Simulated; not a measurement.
# Geometry relaxation of Ti8HO16 (part 1 of 3)

The run: geometry relaxation of Ti8HO16 (defect cell, 25 atoms in the cell). Method and program: DFT PBEsol, scalar-relativistic, plane waves, PAW, PAW set soft_1, spin-polarised.

The structure derives from a Materials Project entry. It belongs to a series of runs on one base structure; here: end point A relaxed.

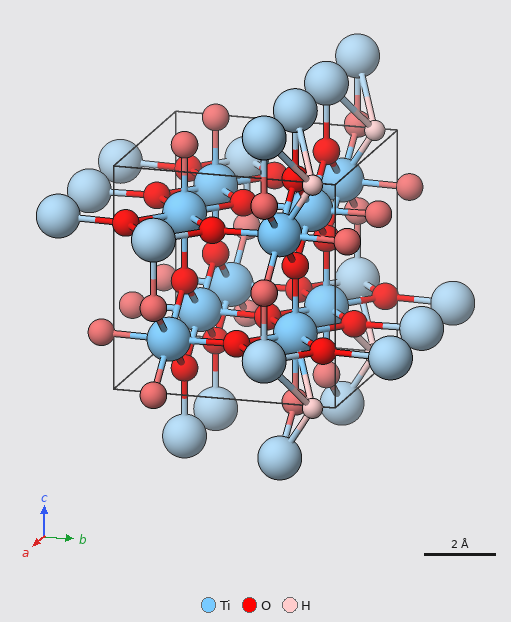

**Figure 1.** The structure as given in the input (ball-and-stick view of the cell of the calculation, seen slightly off an axis; neighbours outside the cell are drawn fainter). An atom can appear more than once, as a periodic image.

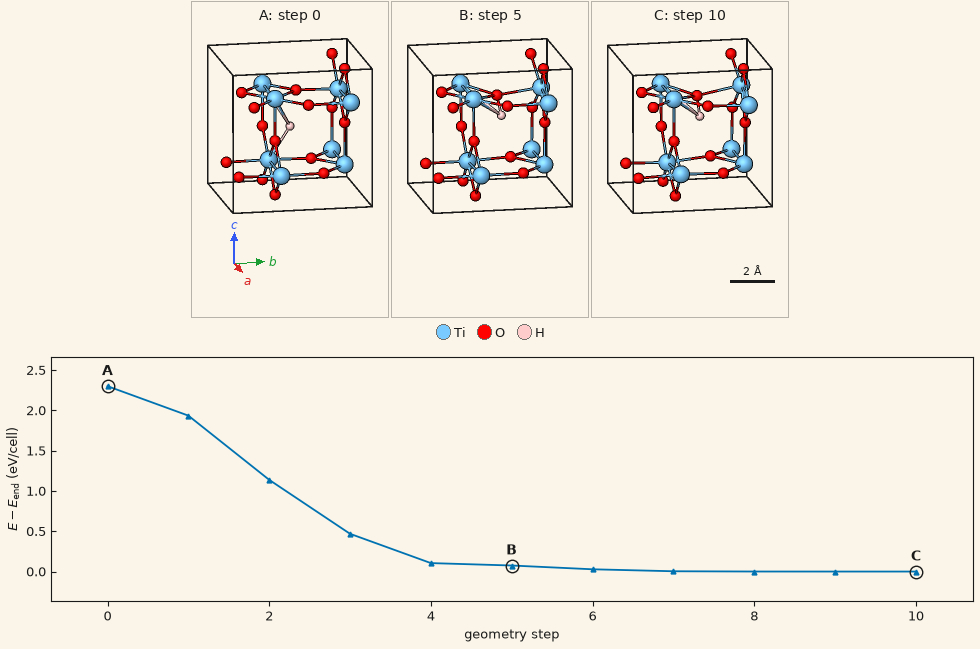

**Figure 2.** Frames of the relaxation (ball-and-stick view of the cell of the calculation (origin shifted), seen slightly off an axis) above the curves, on which the letters mark them (the first geometry is step 0 here and step 1 in the log).

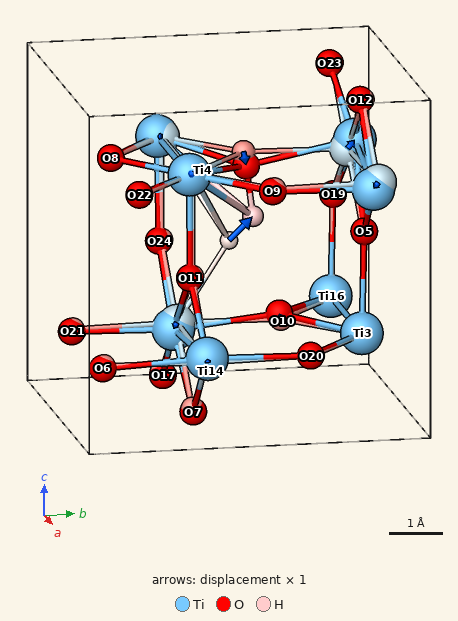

**Figure 3.** Start (faint) and end (solid) with the displacements as blue arrows, at true length (ball-and-stick view of the cell of the calculation (origin shifted), seen slightly off an axis). The atom that moves furthest is H25 (0.64 Å). By element the largest moves are H 0.64 Å, O 0.28 Å, Ti 0.22 Å. The cell doesn't change. Among the contacts that change: Ti13–H25 1.851 → 2.621 Å, O18–H25 1.722 → 1.000 Å, Ti15–O18 1.964 → 2.111 Å, Ti4–Ti15 2.973 → 3.107 Å. New near contacts form: O18–H25 (1.72 → 1.00 Å). Near contacts open: Ti13–H25 (1.85 → 2.62 Å). Among the angles that change: Ti4–O8–Ti15 98.4° → 104.4°, Ti4–O9–Ti15 98.4° → 94.1°, Ti13–O24–Ti15 130.1° → 134.0°. Over 10 geometry steps the energy falls by 2.301 eV per cell of the calculation. Largest force component: 1.6 eV/Å at the start, 0.01 eV/Å at the end. (Atoms are counted from 1 in the order of the input.)

These pictures come from the run below.

## Input
```yaml
crystal:
  lattice:
    - [5.94632, 0.0, 0.0]
    - [0.0, 6.574738, 0.0]
    - [0.0, 0.0, 6.574804]
  atoms:
    - { symbol: Ti, position: [0.5, 0.25, 0.254755] }
    - { symbol: Ti, position: [0.0, 0.25, 0.245245] }
    - { symbol: Ti, position: [0.25, 0.25, 0.75] }
    - { symbol: Ti, position: [0.25, 0.75, 0.25] }
    - { symbol: O, position: [0.249851, 0.25, 0.054919] }
    - { symbol: O, position: [0.5, 0.445101, 0.750383] }
    - { symbol: O, position: [0.250149, 0.75, 0.554919] }
    - { symbol: O, position: [0.0, 0.554899, 0.250383] }
    - { symbol: O, position: [0.5, 0.945101, 0.249617] }
    - { symbol: O, position: [0.0, 0.054899, 0.749617] }
    - { symbol: O, position: [0.249851, 0.75, 0.945081] }
    - { symbol: O, position: [0.250149, 0.25, 0.445081] }
    - { symbol: Ti, position: [0.0, 0.75, 0.754755] }
    - { symbol: Ti, position: [0.5, 0.75, 0.745245] }
    - { symbol: Ti, position: [0.75, 0.75, 0.25] }
    - { symbol: Ti, position: [0.75, 0.25, 0.75] }
    - { symbol: O, position: [0.749851, 0.75, 0.554919] }
    - { symbol: O, position: [0.0, 0.945101, 0.250383] }
    - { symbol: O, position: [0.750149, 0.25, 0.054919] }
    - { symbol: O, position: [0.5, 0.054899, 0.750383] }
    - { symbol: O, position: [0.0, 0.445101, 0.749617] }
    - { symbol: O, position: [0.5, 0.554899, 0.249617] }
    - { symbol: O, position: [0.749851, 0.25, 0.445081] }
    - { symbol: O, position: [0.750149, 0.75, 0.945081] }
    - { symbol: H, position: [1.0102322, 0.9007165, 0.9924215], spin: 1.0 }
magnetization:
  spin_polarized: true
basis:
  ecutwfc: 420.0
kpoints:
  mp_grid: { grid: [2, 2, 2] }
hamiltonian:
  xc: pbesol
  pseudopotentials: { kind: paw, paw: { folder: soft_1 } }
scf:
  occupations: { method: gaussian, width: 0.02 }
  lower_state_search: "off"
relax:
  f_tol: 0.03
  max_steps: 60
  adjacent_minimum: "off"
```

Run as:
```bash
dft run input.yaml --threads 4 --pin off --max-ram 10240MiB --backend cpu --events-out ev --progress --plain --runs-dir out
```

## The program's output
```
Warning: [file] the record states the generating functional pbe (its physics header spells it `PBE`), which answers neither for hamiltonian.xc's functional nor for the pbesol family's — results may be inconsistent (PPs are generated against a specific XC)
Warning: [file] the record states the generating functional pbe (its physics header spells it `PBE`), which answers neither for hamiltonian.xc's functional nor for the pbesol family's — results may be inconsistent (PPs are generated against a specific XC)
Warning: [file] the record states the generating functional pbe (its physics header spells it `PBE`), which answers neither for hamiltonian.xc's functional nor for the pbesol family's — results may be inconsistent (PPs are generated against a specific XC)
Engine: dft, aarch64-unknown-linux-gnu
Pseudopotentials: kind: paw
Pseudopotential: Ti, paw, valence charge 12, recommended cutoff 420 eV (normal), [file]
Pseudopotential: O, paw, valence charge 6, recommended cutoff 420 eV (normal), [file]
Pseudopotential: H, paw, valence charge 1, recommended cutoff 420 eV (normal), [file]
Functional definition: PBEsol
  exchange = pbesol_x
  correlation = pbesol_c
Crystal: 25 atoms, lattice volume = 257.045 Å³
Basis set: ecut = 420 eV, 5031 PW (Γ), exchange–correlation on 80×90×90 points (8 copies of the dense FFT grid, shifted against one another)
Bands: 122, of which v1, the nominal top of the filled ones, is band 97 counted from 1 (96 counted from 0)
Symmetry: 1 space group operations
Space group: P1 (ITA 1), of the structure as read, at distance tolerance 6.4e-5 Å
Magnetic group: BNS 1.1 (UNI 1), of the structure as read, at distance tolerance 6.4e-5 Å
k-points: 8
Non-local potential: Ti, projectors of the file, l = 0: 3, l = 1: 2, l = 2: 3, l = 3: 1
Non-local potential: O, projectors of the file, l = 0: 2, l = 1: 2, l = 2: 1
Non-local potential: H, projectors of the file, l = 0: 2, l = 1: 1
PAW form: soft (Blöchl's): semilocal exchange-correlation on the pseudo side does not see the compensation charge
PAW frozen core: Ti, regenerated for the run's functional, and the local potential with it (the file was generated under x = pbe(κ = 0.804, μ = 0.2195149727645171), c = pbe(β = 0.06672455060314922))
PAW frozen core: O, regenerated for the run's functional, and the local potential with it (the file was generated under x = pbe(κ = 0.804, μ = 0.2195149727645171), c = pbe(β = 0.06672455060314922))
PAW one-centre angular grid: Ti, 590 points (default); XC on 64 Gauss nodes
PAW one-centre angular grid: O, 110 points (default); XC on 64 Gauss nodes
PAW one-centre angular grid: H, 110 points (default); XC on 64 Gauss nodes
Initial density: superposition of atomic densities (chi_scale 0.1, normalization cell, long waves kept (reshape's long-wave potential 0.02 eV rms))
Starting moments: Σ|m| = 1 μB on 1 of 25 sites
Initial wavefunctions: pseudopotential atomic-orbital guess
Functional: x = pbesol(κ = 0.804, μ = 0.12345679012345678), c = pbesol(β = 0.046)
SCF iter   1: F=—  HF=-28811.635173 eV  |F-HF|=—  |Δ(HF+E_count)|=         —  Δρ=2.93e-2 (↑2.93e-2 ↓2.58e-2)  dr2=7.07e0  dr2_m=1.82e-1  M=0.383 μB ∫|m|=0.524 μB  β_m=0.30  ethr=3.10e-3  ⟨swp⟩=4.4  Hψ=6187  notcnv=0  defer=30
preconditioner: auto → Resta (q_TF=auto, 2.601 Å⁻¹)  ε∞=8.7  [insulator: Δε(μ)=0.062 eV  Ē_g=9.489 eV  σ=0.020 eV  W_gap=0.50  n_scr=80 (ndim 8)  ℏωp=26.3 eV  f_vac=0.000  D(μ)=9.05/eV (n_scr^D=80)  ε∞_Penn≈8.7]
spin=Collinear: Resta preconditioning applied to the charge; magnetization (m = ρ↑ − ρ↓) channel mixes plain (no charge-response kernel on spin).
SCF iter   2: F=—  HF=-28811.465440 eV  |F-HF|=—  |Δ(HF+E_count)|=   1.70e-1  Δρ=2.06e-2 (↑2.06e-2 ↓1.89e-2)  dr2=3.23e0  dr2_m=1.02e-1  M=0.465 μB ∫|m|=0.568 μB  β_m=0.30  ethr=3.10e-3  ⟨swp⟩=2.0  Hψ=2411  notcnv=0  defer=298
preconditioner: auto → Kerker (q_TF=auto, 2.601 Å⁻¹)  [metal: Δε(μ)=0.018 eV  Ē_g=9.424 eV  σ=0.020 eV  W_gap=0.46  n_scr=80 (ndim 8)  ℏωp=26.3 eV  f_vac=0.000  D(μ)=13.89/eV (n_scr^D=136)]
spin=Collinear: Kerker preconditioning applied to the charge; magnetization (m = ρ↑ − ρ↓) channel mixes plain (no charge-response kernel on spin).
SCF iter   3: F=—  HF=-28811.414578 eV  |F-HF|=—  |Δ(HF+E_count)|=   5.09e-2  Δρ=1.21e-2 (↑1.21e-2 ↓1.19e-2)  dr2=1.22e0  dr2_m=4.61e-2  M=0.566 μB ∫|m|=0.620 μB  β_m=0.30  ethr=1.67e-3  ⟨swp⟩=2.1  Hψ=2151  notcnv=0  defer=300
SCF iter   4: F=—  HF=-28811.355574 eV  |F-HF|=—  |Δ(HF+E_count)|=   5.90e-2  Δρ=6.38e-3 (↑4.59e-3 ↓6.38e-3)  dr2=2.17e-1  dr2_m=2.20e-2  M=0.621 μB ∫|m|=0.671 μB  β_m=0.30  ethr=6.30e-4  ⟨swp⟩=2.3  Hψ=2827  notcnv=0  defer=297
SCF iter   5: F=—  HF=-28811.374078 eV  |F-HF|=—  |Δ(HF+E_count)|=   1.85e-2  Δρ=4.31e-3 (↑3.03e-3 ↓4.31e-3)  dr2=6.88e-2  dr2_m=1.49e-2  M=0.548 μB ∫|m|=0.605 μB  β_m=0.30  ethr=1.12e-4  ⟨swp⟩=2.4  Hψ=2538  notcnv=0  defer=290
SCF iter   6: F=—  HF=-28811.412405 eV  |F-HF|=—  |Δ(HF+E_count)|=   3.83e-2  Δρ=3.19e-3 (↑3.19e-3 ↓2.94e-3)  dr2=2.28e-2  dr2_m=1.67e-2  M=0.381 μB ∫|m|=0.480 μB  β_m=0.30  ethr=3.57e-5  ⟨swp⟩=2.1  Hψ=2558  notcnv=0  defer=290
SCF iter   7: F=—  HF=-28811.430720 eV  |F-HF|=—  |Δ(HF+E_count)|=   1.83e-2  Δρ=2.78e-3 (↑2.78e-3 ↓2.67e-3)  dr2=1.01e-2  dr2_m=1.47e-2  M=0.284 μB ∫|m|=0.404 μB  β_m=0.30  ethr=1.18e-5  ⟨swp⟩=2.4  Hψ=2564  notcnv=0  defer=290
SCF iter   8: F=—  HF=-28811.444998 eV  |F-HF|=—  |Δ(HF+E_count)|=   1.43e-2  Δρ=2.30e-3 (↑2.30e-3 ↓2.07e-3)  dr2=2.93e-3  dr2_m=1.07e-2  M=0.255 μB ∫|m|=0.368 μB  β_m=0.30  ethr=5.23e-6  ⟨swp⟩=2.3  Hψ=3199  notcnv=0  defer=290
SCF iter   9: F=—  HF=-28811.453356 eV  |F-HF|=—  |Δ(HF+E_count)|=   8.36e-3  Δρ=2.06e-3 (↑2.06e-3 ↓1.83e-3)  dr2=1.20e-3  dr2_m=8.65e-3  M=0.235 μB ∫|m|=0.331 μB  β_m=0.30  ethr=1.52e-6  ⟨swp⟩=2.2  Hψ=2779  notcnv=0  defer=290
SCF iter  10: F=—  HF=-28811.459859 eV  |F-HF|=—  |Δ(HF+E_count)|=   6.50e-3  Δρ=1.75e-3 (↑1.75e-3 ↓1.63e-3)  dr2=6.15e-4  dr2_m=6.59e-3  M=0.223 μB ∫|m|=0.306 μB  β_m=0.30  ethr=6.24e-7  ⟨swp⟩=2.5  Hψ=2953  notcnv=0  defer=290
SCF iter  11: F=—  HF=-28811.464671 eV  |F-HF|=—  |Δ(HF+E_count)|=   4.81e-3  Δρ=1.46e-3 (↑1.41e-3 ↓1.46e-3)  dr2=1.46e-4  dr2_m=4.81e-3  M=0.212 μB ∫|m|=0.288 μB  β_m=0.30  ethr=3.19e-7  ⟨swp⟩=2.7  Hψ=3479  notcnv=0  defer=289
SCF iter  12: F=—  HF=-28811.468190 eV  |F-HF|=—  |Δ(HF+E_count)|=   3.52e-3  Δρ=1.41e-3 (↑1.41e-3 ↓1.23e-3)  dr2=7.47e-4  dr2_m=4.04e-3  M=0.198 μB ∫|m|=0.269 μB  β_m=0.30  ethr=7.55e-8  ⟨swp⟩=3.0  Hψ=3570  notcnv=0  defer=289
Mixer restart at iter 12: flushing history
spin-set hold released at iteration 12 (site moments contracting): the magnetisation degrees of freedom join the quasi-Newton model from the next iteration; the mixer history was flushed
SCF iter  13: F=—  HF=-28811.470854 eV  |F-HF|=—  |Δ(HF+E_count)|=   2.66e-3  Δρ=1.20e-3 (↑1.20e-3 ↓1.06e-3)  dr2=4.82e-4  dr2_m=2.97e-3  M=0.195 μB ∫|m|=0.260 μB  β_m=0.42  ethr=7.55e-8  ⟨swp⟩=2.9  Hψ=3522  notcnv=0  defer=289
SCF iter  14: F=—  HF=-28811.476428 eV  |F-HF|=—  |Δ(HF+E_count)|=   5.57e-3  Δρ=5.58e-4 (↑5.58e-4 ↓4.79e-4)  dr2=3.68e-4  dr2_m=5.74e-4  M=0.220 μB ∫|m|=0.264 μB  β_m=0.62  ethr=7.55e-8  ⟨swp⟩=4.2  Hψ=4212  notcnv=0  defer=289
SCF iter  15: F=—  HF=-28811.477334 eV  |F-HF|=—  |Δ(HF+E_count)|=   9.07e-4  Δρ=3.50e-4 (↑3.50e-4 ↓3.37e-4)  dr2=2.88e-4  dr2_m=2.27e-4  M=0.232 μB ∫|m|=0.276 μB  β_m=0.81  ethr=7.55e-8  ⟨swp⟩=3.1  Hψ=3979  notcnv=0  defer=290
SCF iter  16: F=—  HF=-28811.477515 eV  |F-HF|=—  |Δ(HF+E_count)|=   1.80e-4  Δρ=2.51e-4 (↑2.51e-4 ↓1.90e-4)  dr2=1.27e-4  dr2_m=9.32e-5  M=0.248 μB ∫|m|=0.297 μB  β_m=0.91  ethr=7.55e-8  ⟨swp⟩=2.3  Hψ=3294  notcnv=0  defer=290
SCF iter  17: F=—  HF=-28811.477614 eV  |F-HF|=—  |Δ(HF+E_count)|=   9.90e-5  Δρ=2.23e-4 (↑2.23e-4 ↓1.07e-4)  dr2=1.58e-4  dr2_m=2.87e-5  M=0.250 μB ∫|m|=0.307 μB  β_m=0.95  ethr=6.61e-8  ⟨swp⟩=2.0  Hψ=3222  notcnv=0  defer=290
SCF iter  18: F=—  HF=-28811.477623 eV  |F-HF|=—  |Δ(HF+E_count)|=   9.82e-6  Δρ=1.08e-4 (↑1.08e-4 ↓9.13e-5)  dr2=4.45e-5  dr2_m=9.97e-6  M=0.250 μB ∫|m|=0.310 μB  β_m=0.98  ethr=6.61e-8  ⟨swp⟩=2.0  Hψ=3194  notcnv=0  defer=290
SCF iter  19: F=—  HF=-28811.477632 eV  |F-HF|=—  |Δ(HF+E_count)|=   8.23e-6  Δρ=9.63e-5 (↑9.63e-5 ↓5.41e-5)  dr2=6.41e-5  dr2_m=2.88e-6  M=0.249 μB ∫|m|=0.308 μB  β_m=0.87  ethr=1.17e-8  ⟨swp⟩=3.6  Hψ=5213  notcnv=0
iter 20 did not close the SCF: its close was put off for a magnetic moment that had not settled (scf_convergence_deferred on its scf_iter line)
SCF iter  20: F=-28811.477622 eV  HF=-28811.477626 eV  |F-HF|=4.56e-6  |Δ(HF+E_count)|=   5.29e-6  Δρ=2.84e-5 (↑2.84e-5 ↓2.09e-5)  dr2=5.97e-6  dr2_m=4.01e-7  M=0.249 μB ∫|m|=0.308 μB  β_m=0.86  ethr=1.17e-8  ⟨swp⟩=2.0  Hψ=5447  notcnv=0
iter 21 did not close the SCF: its close was put off for a magnetic moment that had not settled (scf_convergence_deferred on its scf_iter line)
[...]
  greatest PAW one-centre occupation: 0.998 electrons in one spin orbital (limit 2), on the Ti atom at site 14 (counted from 0), in its partial waves of l = 0
relax step   1: F+E_penalty+E_count = -28811.47762614 eV  Δ(F+E_penalty+E_count) = +0.000e0 eV  max|allowed force component| = 1.600e0 eV/Å  Δτ_max = 0.0000 Å  (23 SCF iters, dr2 threshold 2.25e-5 eV, accepted)
Initial density: handed on by an earlier stage of this run
Starting moments: Σ|m| = 1 μB on 1 of 25 sites; this step starts from the density that it was given
Initial wavefunctions: those handed on with the density
preconditioner: auto → Kerker (q_TF=auto, 2.601 Å⁻¹)  [metal: Δε(μ)=0.004 eV  Ē_g=9.495 eV  σ=0.020 eV  W_gap=0.12  n_scr=80 (ndim 8)  ℏωp=26.3 eV  f_vac=0.019  D(μ)=15.01/eV (n_scr^D=154)]
spin=Collinear: Kerker preconditioning applied to the charge; magnetization (m = ρ↑ − ρ↓) channel mixes plain (no charge-response kernel on spin).
  greatest PAW one-centre occupation: 0.998 electrons in one spin orbital (limit 2), on the Ti atom at site 3 (counted from 0), in its partial waves of l = 0
```

Cost: the PBEsol relaxation behind this (25 atoms in its input) took 1.7 min (wall time) on 4 threads of Arm Neoverse V2, with a peak memory of 1.1 GiB. The host was shared with other jobs. The program was a development build.
